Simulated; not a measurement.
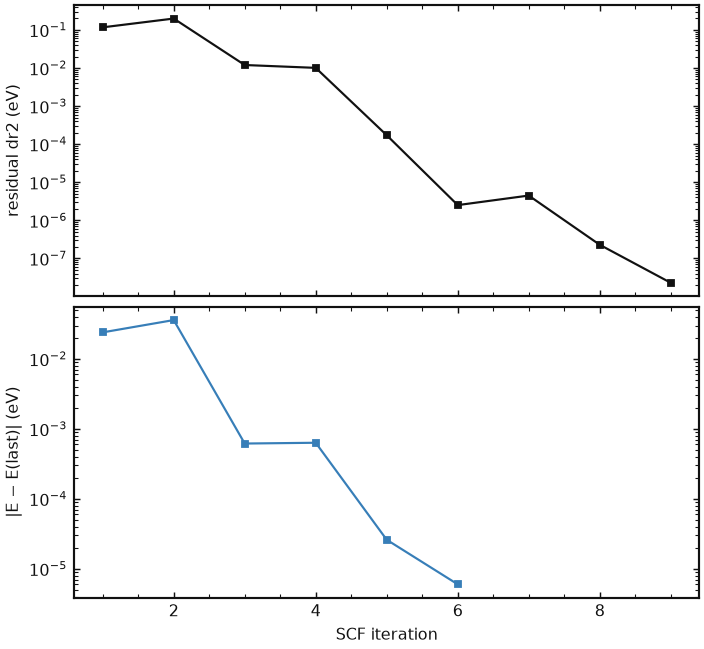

The plot shows the SCF iterations of a calculation: density residual dr2, distance of the Harris–Foulkes energy from its last value. Energy differences below 3 × 10⁻⁶ eV aren't drawn. The starting density is a sum of atomic densities corrected by a trained network.

BN (2 atoms in the cell), run with an electronic-structure code.

```
crystal:
  lattice:
    - [2.36404236, 1.36488049, 6.22710775]
    - [-2.36404236, 1.36488049, 6.22710775]
    - [0.0, -2.72976098, 6.22710775]
  atoms:
    - { symbol: B, position: [0.9996983716, 0.9996983716, 0.9996983716] }
    - { symbol: "N", position: [0.3327346284, 0.3327346284, 0.3327346284] }
basis:
  ecutwfc: 420
kpoints:
  mp_grid: { grid: [12, 12, 12] }
hamiltonian:
  xc: pbesol
scf:
  occupations: { method: gaussian, width: 0.02 }
  max_iter: 60
output:
  forces: true
  eigenvalues: true
  stress: true
```

Run as:
```bash
dft run input.yaml --threads 1 --pin off --max-ram 2560MiB --backend cpu --events-out ev --progress --plain --runs-dir out
```

**Did the calculation converge?**

The run converged; it took 9 iterations. The residual falls almost steadily, with no more than small rises or pauses.

**What is the residual at the start and at the end?**

It starts near 0.1 and ends near 2 × 10⁻⁸ eV.

**Is anything amiss with this input?**

The input holds a fault (a lattice typed in bohr). The SCF closed all the same, which doesn't make the results meaningful for the real system.

Time and hardware: the run behind this (2 atoms in its input) took 19 s (wall time) on one thread of Arm Neoverse V1, with a peak memory of 0.54 GiB. The host was shared, and the program was a development build.
